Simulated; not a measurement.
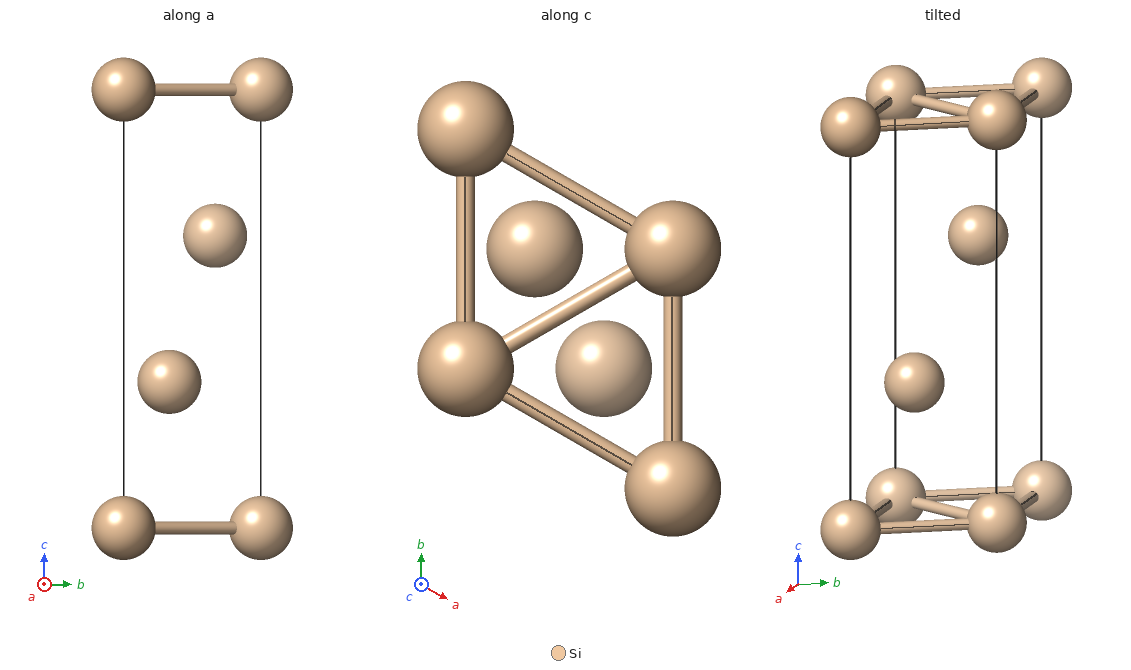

The crystal in a ball-and-stick representation, seen along the a axis, along the c axis and slightly off an axis. The wireframe shows the conventional unit cell.

Q: How many atoms make up the cell?

A: 3 (silicon), counting shared atoms by their share.

Q: What lattice type does the structure have?

A: Rhombohedral (trigonal R) lattice; the crystal system is trigonal.

Q: What is the Hermann-Mauguin symbol of the space group?

A: R-3m (No. 166), with Si on 3a.

Origin of the cell: a structure listed in the Materials Project. The cell was then strained or its atoms displaced on purpose. An electronic-structure calculation with the program was run on it.

At this level of theory the cell isn't at rest (compressed, at 15 GPa), so its distances can differ from those at equilibrium, the more so the softer the solid.

The PBE single point behind this took 7 s (wall time) on one thread (processor not recorded). The command was `dft run input.yaml --threads 1 --pin off --max-ram 1331MiB --backend cpu --events-out ev --progress --plain --runs-dir out`. The program was a development build.
